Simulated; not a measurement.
## Band-structure calculation, with input and output: B2O3

- system: B2O3 (15 atoms in the cell)
- method: DFT r2SCAN, scalar-relativistic, plane waves, PAW, no spin polarisation

The structure derives from an entry of the Crystallography Open Database. Figures and captions count atoms from 1; the log counts them from 0 in places.

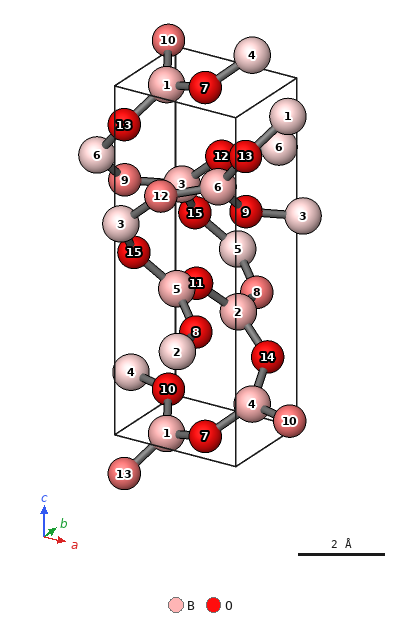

**Figure 1.** The structure as given in the input (ball-and-stick view of the cell of the calculation, seen slightly off an axis; neighbours outside the cell are drawn fainter; atoms are numbered from 1 in the order of the input). An atom can appear more than once, as a periodic image.

**Input**
```yaml
crystal:
  lattice:
    - [4.3443383589, 0.0, 0.0]
    - [-2.1721691795, 3.7623073814, 0.0]
    - [0.0, 0.0, 8.3897147542]
  atoms:
    - { symbol: B, position: [0.2298393988, 0.3974085517, 0.9794539927] }
    - { symbol: B, position: [0.6025914483, 0.8324308471, 0.312787326] }
    - { symbol: B, position: [0.1675691529, 0.7701606012, 0.6461206594] }
    - { symbol: B, position: [0.8325309663, 0.6027829747, 0.095474973] }
    - { symbol: B, position: [0.3972170253, 0.2297479917, 0.4288083064] }
    - { symbol: B, position: [0.7702520083, 0.1674690337, 0.7621416397] }
    - { symbol: O, position: [0.5460005993, 0.4021630325, -0.0006034935] }
    - { symbol: O, position: [0.5978369675, 0.1438375668, 0.3327298399] }
    - { symbol: O, position: [0.8561624332, 0.4539994007, 0.6660631732] }
    - { symbol: O, position: [0.1439698816, 0.5980822713, 0.0755274057] }
    - { symbol: O, position: [0.4019177287, 0.5458876104, 0.408860739] }
    - { symbol: O, position: [0.4541123896, 0.8560301184, 0.7421940723] }
    - { symbol: O, position: [-2.23187e-05, 0.1597376656, 0.8708471221] }
    - { symbol: O, position: [0.8402623344, 0.8402400157, 0.2041804554] }
    - { symbol: O, position: [0.1597599843, 1.0000223187, 0.5375137887] }
basis:
  ecutwfc: 500
kpoints:
  mp_grid: { grid: [6, 6, 4] }
  band_path:
    path:
      - [[0.0, 0.0, 0.0], [0.5, 0.0, 0.0], [0.33333333, 0.33333333, 0.0], [0.0, 0.0, 0.0], [0.0, 0.0, 0.5], [0.5, 0.0, 0.5], [0.33333333, 0.33333333, 0.5], [0.0, 0.0, 0.5]]
      - [[0.5, 0.0, 0.5], [0.5, 0.0, 0.0]]
      - [[0.33333333, 0.33333333, 0.5], [0.33333333, 0.33333333, 0.0], [0.33333333, 0.33333333, -0.5]]
    npoints: 10
hamiltonian:
  xc: r2scan
scf:
  occupations: { method: gaussian, width: 0.02 }
  n_extra_bands: 37
output:
  forces: true
  stress: true
  eigenvalues: true
  populations: true
  dos: { projected: true, de: 0.02, nscf_kmesh: { grid: [9, 9, 6] } }
  bader: false
  write_density: true
  write_potential: true
  elf: true
  volumetric_format: npy
```

Machine: 8 threads of AMD EPYC (Zen 5), 128 GiB of memory available, shared host.

Launched with:
```bash
dft run input.yaml --threads 8 --pin off --max-ram 22528MiB --backend cpu --events-out ev --progress --plain --runs-dir out
```

**Output**
```
scf.n_extra_bands = 37 over 36 filled bands (N_el = 72.0): the run solves 73 bands
Engine: dft, x86_64-unknown-linux-gnu
Pseudopotentials: kind: paw
Pseudopotential: B, paw, valence charge 3, recommended cutoff 500 eV (meta_gga), B.paw
Pseudopotential: O, paw, valence charge 6, recommended cutoff 500 eV (meta_gga), O.paw
Functional definition: r2SCAN
  parameter k0 = 0.174
  parameter k1 = 0.065
  parameter a1 = 4.9479
  exchange = r2scan_x(k0 = k0, k1 = k1, a1 = a1)
  correlation = r2scan_c
Crystal: 15 atoms, lattice volume = 137.128 Å³
Basis set: ecut = 500 eV, 3469 PW (Γ), exchange–correlation on 128×128×256 points (64 copies of the dense FFT grid, shifted against one another)
Bands: 73, of which v1, the nominal top of the filled ones, is band 36 counted from 1 (35 counted from 0)
Symmetry: 3 space group operations
Space group: P31 (ITA 144), of the structure as read, at distance tolerance 5.2e-5 Å
k-points: 30 of 144 (time reversal used)
Non-local potential: B, projectors of the file, l = 0: 2, l = 1: 2, l = 2: 1
Non-local potential: O, projectors of the file, l = 0: 2, l = 1: 2, l = 2: 1
PAW form: soft (Blöchl's): semilocal exchange-correlation on the pseudo side does not see the compensation charge
PAW frozen core: B, regenerated for the run's functional (the file was generated under x = pbe(κ = 0.804, μ = 0.2195149727645171), c = pbe(β = 0.06672455060314922))
PAW frozen core: O, regenerated for the run's functional (the file was generated under x = pbe(κ = 0.804, μ = 0.2195149727645171), c = pbe(β = 0.06672455060314922))
PAW one-centre angular grid: B, 302 points (default); XC on 160 Gauss nodes
PAW one-centre angular grid: O, 302 points (default); XC on 160 Gauss nodes
Initial density: superposition of atomic densities (neutral atoms: chi_scale 0, normalization atom), corrected by the library's trained network
Initial wavefunctions: pseudopotential atomic-orbital guess
Functional: x = r2scan, c = r2scan; τ floored in thin density (d = 2e-4 eV/Å³)
SCF iter   1: F=—  HF=-6070.820558 eV  |F-HF|=—  |Δ(HF+E_count)|=         —  Δρ=9.34e-3  dr2=9.67e-2  dr2_τ=1.92e0  ethr=1.77e-3  ⟨swp⟩=6.1  Hψ=10199  notcnv=0  defer=194
preconditioner: auto → Resta (q_TF=auto, 2.451 Å⁻¹)  ε∞=2.3  [insulator: Δε(μ)=7.413 eV  Ē_g=23.691 eV  σ=0.020 eV  W_gap=1.00  n_scr=36 (ndim 8)  ℏωp=26.9 eV  f_vac=0.038  D(μ)=0.00/eV (n_scr^D=0)  ε∞_Penn≈2.3]
SCF iter   2: F=—  HF=-6071.327567 eV  |F-HF|=—  |Δ(HF+E_count)|=   5.07e-1  Δρ=5.72e-3  dr2=2.46e-2  dr2_τ=2.23e-3  ethr=1.34e-4  ⟨swp⟩=2.9  Hψ=3966  notcnv=0  defer=872
SCF iter   3: F=—  HF=-6071.325383 eV  |F-HF|=—  |Δ(HF+E_count)|=   2.18e-3  Δρ=7.37e-4  dr2=4.33e-4  dr2_τ=2.95e-4  ethr=3.41e-5  ⟨swp⟩=2.0  Hψ=2303  notcnv=0  defer=872
SCF iter   4: F=—  HF=-6071.325562 eV  |F-HF|=—  |Δ(HF+E_count)|=   1.79e-4  Δρ=2.71e-4  dr2=5.12e-5  dr2_τ=1.19e-5  ethr=6.02e-7  ⟨swp⟩=2.0  Hψ=2398  notcnv=0  defer=872
SCF iter   5: F=—  HF=-6071.325776 eV  |F-HF|=—  |Δ(HF+E_count)|=   2.14e-4  Δρ=9.93e-5  dr2=6.32e-6  dr2_τ=1.23e-6  ethr=7.11e-8  ⟨swp⟩=2.0  Hψ=2327  notcnv=0  defer=872
SCF iter   6: F=—  HF=-6071.325779 eV  |F-HF|=—  |Δ(HF+E_count)|=   3.48e-6  Δρ=3.33e-5  dr2=8.57e-7  dr2_τ=5.29e-8  ethr=8.77e-9  ⟨swp⟩=2.8  Hψ=2654  notcnv=0  defer=872
SCF iter   7: F=-6071.325780 eV  HF=-6071.325780 eV  |F-HF|=1.46e-8  |Δ(HF+E_count)|=   6.47e-7  Δρ=5.46e-6  dr2=2.09e-8  dr2_τ=2.36e-9  ethr=1.39e-10  ⟨swp⟩=16.8  Hψ=17821  notcnv=0
SCF 1 converged in 7 iterations: F = -6071.325780 eV  dr2 = 2.09e-8
  greatest PAW one-centre occupation: 0.872 electrons in one spin orbital (limit 2), on the O atom at site 8 (counted from 0), in its partial waves of l = 0
NSCF: frozen V_eff on 103 k-points
NSCF: frozen V_eff on 88 k-points
SCF converged after 7 iterations
Free energy (F): -6071.325780 eV
Harris-Foulkes:  -6071.325780 eV  (|F-HF|=1.46e-8)
Internal energy: -6071.325780 eV  (E = F + TS)
E sigma→0 (E₀):  -6071.325780 eV
Fermi energy:    5.821054 eV
--- Per-component energies (eV) ---
  E_band       = -374.968495
  E_kinetic    = 1894.956497
  E_local      = -4115.530203  (includes V_loc(G=0)·N_el)
  E_nonlocal   = 499.083199
  E_hartree    = 1413.440563
  E_xc         = -842.436911
  E_vxc        = -1193.264629  (∫ρ·V_xc dr)
  E_paw        = -1930.793900  (= ΣΔE_a)
  E_vpaw       = -362.849686  (= ΣTr[D̂ρ^β])
  E_aug_tail   = 0.009579  (compensation charges beyond the density's cutoff)
  E_vtau       = 75.745244  (kinetic-family band-sum trace: ∫τ·v_τ [+ j·A + Jᵃ·Aᵃ] dr)
  E_ewald      = -2989.656483
  E_core_change = -0.398121  (= ΣΔE_core)
  E_smearing   = -0.000000  (= −TS)
  E_closure    = 0.000000  (closes the sum)
  Σ components = -6071.325780   (vs F -6071.325780, Δ=0.00e0)
--- Forces (eV/Å), atoms counted from 1 ---
  atom   1  B     -0.00062616     0.00139817    -0.00286632
  atom   2  B     -0.00089777    -0.00124135    -0.00286632
  atom   3  B      0.00152393    -0.00015681    -0.00286632
  atom   4  B     -0.00087288    -0.00166648     0.00473103
  atom   5  B      0.00187965     0.00007730     0.00473103
  atom   6  B     -0.00100677     0.00158917     0.00473103
  atom   7  O     -0.00010206    -0.00065447     0.00044333
  atom   8  O      0.00061782     0.00023885     0.00044333
  atom   9  O     -0.00051576     0.00041562     0.00044333
  atom  10  O     -0.00031630    -0.00067268    -0.00199973
  atom  11  O      0.00074070     0.00006242    -0.00199973
  atom  12  O     -0.00042441     0.00061026    -0.00199973
  atom  13  O      0.00154915    -0.00069676    -0.00030844
  atom  14  O     -0.00017116     0.00168998    -0.00030844
  atom  15  O     -0.00137799    -0.00099322    -0.00030844
  max |Σ_I F_I| component: 3.86e-7 eV/Å
--- Stress (GPa, compression-positive) ---
       -0.000182       0.000000      -0.000000
       -0.000000      -0.000182       0.000000
       -0.000000       0.000000      -0.000973
  P = ⅓ Tr σ = -0.0004 GPa (-0.004 kbar)
--- Band table (eV; the first three rows and the last of 30) ---
  k-point 0: bands = ["-18.8176", "-18.1550", "-18.1550", "-16.7675", "-16.7675", "-16.3155", "-16.3155", "-16.3072", "-16.2633", "-6.7296", "-6.1134", "-6.1134", "-4.9314", "-4.9314", "-4.1277", "-4.1080", "-3.4155", "-3.4155", "-1.6595", "-1.6595", "-0.7748", "-0.7748", "-0.7272", "0.1916", "0.8012", "0.8012", "0.9792", "1.0840", "1.0840", "1.3359", "1.4190", "1.4190", "1.6808", "1.6808", "1.8281", "1.8422", "9.5881", "9.8516", "9.8516", "10.3517", "12.9776", "12.9776", "13.6590", "13.7276", "13.7276", "16.2794", "16.8991", "16.8991", "18.0246", "18.0797", "18.0797", "18.3792", "18.3792", "18.8422", "18.8480", "18.8480", "19.5780", "19.8017", "19.8017", "20.0117", "20.7970", "20.7970", "21.2517", "21.4002", "22.0924", "22.0924", "22.5403", "22.5403", "22.7542", "25.1635", "25.8676", "25.8676", "26.0420"]
  k-point 1: bands = ["-18.7711", "-18.4229", "-17.8731", "-17.0116", "-16.5520", "-16.3181", "-16.3120", "-16.3110", "-16.2923", "-6.6900", "-6.3750", "-5.8193", "-5.1375", "-4.7509", "-4.3624", "-3.8567", "-3.4727", "-3.4162", "-2.0199", "-1.1889", "-0.7979", "-0.7785", "-0.6161", "-0.0212", "0.6152", "0.9103", "0.9575", "1.0033", "1.2189", "1.3415", "1.4392", "1.4398", "1.5617", "1.7663", "1.8495", "1.8630", "9.5474", "9.5894", "10.1611", "10.6144", "12.2319", "13.1847", "13.5482", "13.6244", "14.2006", "16.3443", "16.6758", "17.2424", "17.8402", "18.0367", "18.0463", "18.1601", "18.6797", "18.7131", "18.8533", "19.0739", "19.5407", "19.5844", "20.0921", "20.2090", "20.6685", "20.9097", "20.9884", "21.6561", "21.6934", "22.1823", "22.4281", "22.4920", "22.5852", "25.1939", "25.4995", "25.6512", "26.5019"]
  k-point 2: bands = ["-18.6356", "-18.6356", "-17.7107", "-17.1603", "-16.3932", "-16.3932", "-16.3190", "-16.3082", "-16.3082", "-6.5710", "-6.5710", "-5.6236", "-5.2955", "-4.5705", "-4.5705", "-3.6250", "-3.6250", "-3.4235", "-2.1541", "-0.8993", "-0.8993", "-0.4993", "-0.4838", "-0.4838", "0.4671", "0.8611", "1.1044", "1.1044", "1.1913", "1.1913", "1.4669", "1.5111", "1.6150", "1.6150", "1.9138", "1.9138", "9.5009", "9.5009", "10.3028", "11.3159", "11.3159", "13.2032", "13.5624", "13.5624", "14.4284", "16.4978", "16.4978", "17.6101", "17.7191", "17.8009", "18.0284", "18.0284", "18.6030", "18.8382", "18.8382", "19.4000", "19.4000", "19.6618", "20.3616", "20.3616", "20.5970", "20.5970", "21.0206", "21.2785", "22.0883", "22.0883", "22.3528", "22.3528", "22.3722", "25.3721", "25.3721", "25.4739", "27.0967"]
  k-point 29: bands = ["-18.0911", "-17.9505", "-17.6919", "-17.3533", "-17.0718", "-16.9248", "-16.4551", "-16.4282", "-16.3846", "-6.4592", "-6.1817", "-5.7452", "-4.9190", "-4.5176", "-4.2025", "-3.5841", "-3.2862", "-2.9020", "-2.2313", "-1.7987", "-1.6579", "-0.9577", "-0.5717", "-0.3532", "0.3514", "0.5537", "0.5922", "1.0809", "1.0840", "1.1123", "1.7140", "1.7835", "1.7919", "1.8947", "2.0241", "2.1093", "10.3400", "10.8870", "11.5382", "12.1128", "12.5790", "12.8114", "14.0606", "14.4701", "14.6104", "15.3023", "15.4101", "15.4735", "16.4163", "16.7733", "17.1595", "17.5956", "18.2372", "18.3960", "19.2976", "19.2987", "19.3923", "19.4045", "19.9794", "20.6943", "20.8194", "20.9043", "20.9767", "22.2018", "22.6585", "22.7596", "23.0468", "23.4462", "23.6201", "24.0115", "24.4364", "25.2289", "25.8433"]
--- Löwdin populations: 15 sites ---
  site symbol       q [e]
     0      B      2.2772
     1      B      2.2772
     2      B      2.2772
     3      B      2.2772
     4      B      2.2772
     5      B      2.2772
     6      O      6.4099
     7      O      6.4099
     8      O      6.4099
     9      O      6.4099
    10      O      6.4099
    11      O      6.4099
    12      O      6.4119
    13      O      6.4119
    14      O      6.4119
  spilling = 0.008910 (of n_electrons = 72.000000)
```

**File populations.tsv**
```
# site	symbol	l	j	q
# orbitals = lowdin
# n_electrons = 72.000000
# spilling = 0.008910
0	B	0_2S	-	0.550444
0	B	1_2P	-	1.726764
1	B	0_2S	-	0.550444
1	B	1_2P	-	1.726764
2	B	0_2S	-	0.550444
2	B	1_2P	-	1.726764
3	B	0_2S	-	0.550428
3	B	1_2P	-	1.726779
4	B	0_2S	-	0.550428
4	B	1_2P	-	1.726779
5	B	0_2S	-	0.550428
5	B	1_2P	-	1.726779
6	O	0_2S	-	1.487234
6	O	1_2P	-	4.922695
7	O	0_2S	-	1.487234
7	O	1_2P	-	4.922695
8	O	0_2S	-	1.487234
8	O	1_2P	-	4.922695
9	O	0_2S	-	1.487279
9	O	1_2P	-	4.922656
10	O	0_2S	-	1.487279
10	O	1_2P	-	4.922656
11	O	0_2S	-	1.487279
11	O	1_2P	-	4.922656
12	O	0_2S	-	1.475169
12	O	1_2P	-	4.936709
13	O	0_2S	-	1.475169
13	O	1_2P	-	4.936709
14	O	0_2S	-	1.475169
14	O	1_2P	-	4.936709
```

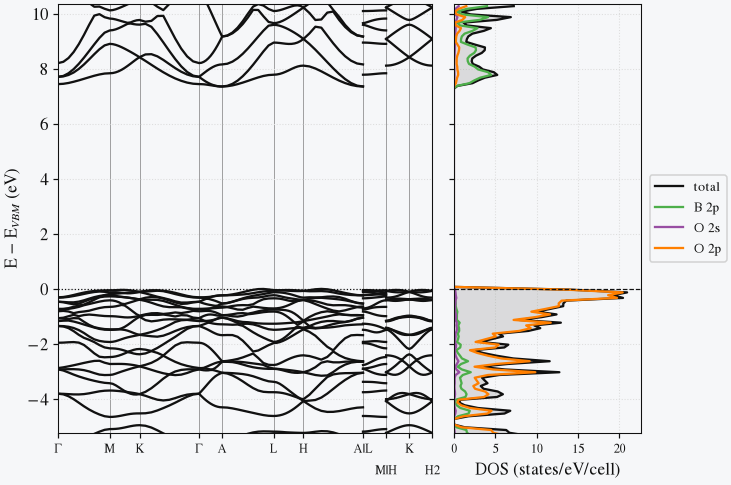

**Figure 2.** Band structure along Γ–M–K–Γ–A–L–H–A|L–M|H–K–H2 and density of states (projected on Löwdin-orthogonalised atomic shells), with energies from the valence-band top. There is a gap of 7.35 eV on this path, indirect, from between H and A to A.

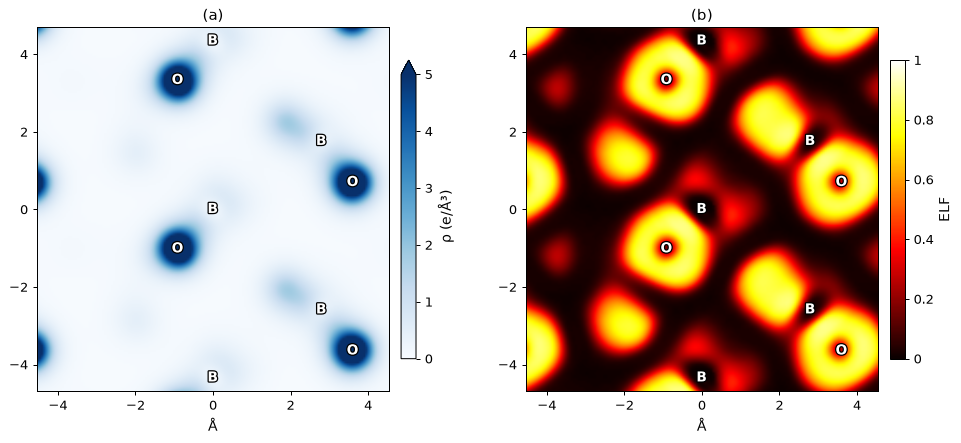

**Figure 3.** (a) valence electron density; (b) ELF on the (11̄0) plane of the conventional cell. The section cuts through B and O sites. B–O (1.36 Å): ρ at the midpoint is about 2.1 e/Å³; the ELF peaks at about 0.85 between the atoms, which marks a shared but strongly polarised pair. Away from the nuclei the density in this plane falls to 0.02 e/Å³ at its lowest. Core electrons are frozen (PAW), so the fields are smoothed inside the atomic spheres.

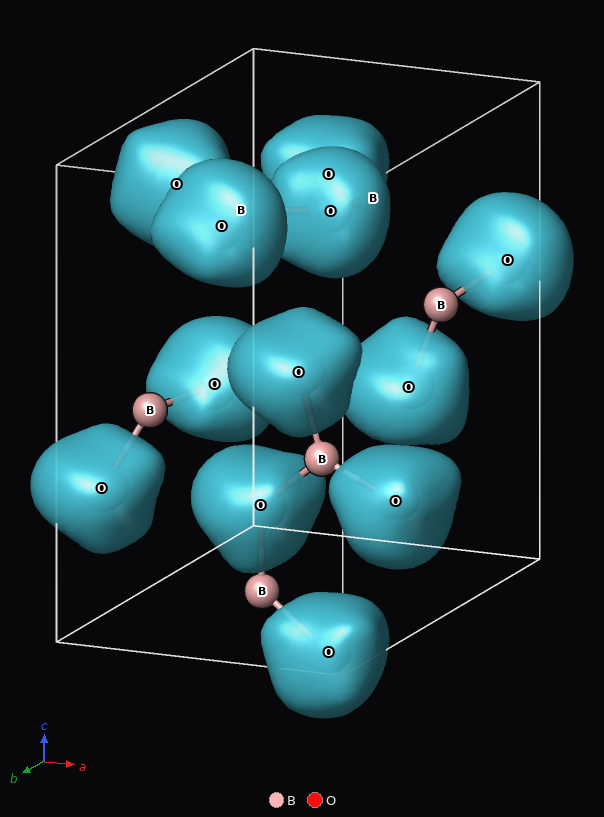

**Figure 4.** Isosurface of the ELF at 0.65 (cyan), seen at an oblique angle. Only the valence region is drawn (cores and ρ < 0.01 e/Å³ removed). Sticks mark near contacts. The outline is the cell set on symmetry axes. Values along the shortest contacts: B–O (1.36 Å): the ELF peaks at about 0.85 between the atoms, which marks a shared but strongly polarised pair.

**Summary**

| quantity | value |
| --- | --- |
| outcome | converged |
| space group (tolerance 0.01 Å) | P3₁21 (152) |
| electrons treated | 72 |
| free energy | −6071.3258 eV |
| Fermi energy | 5.821 eV |
| gap on the k-point mesh | 7.36 eV |
| gap on the band path | 7.35 eV |
| pressure | 0.00 GPa |
| largest force (length of the vector) | 0.005 eV/Å |
| wall time | 15 s (CPU time 2 min) |
| peak memory | 1.6 GiB |
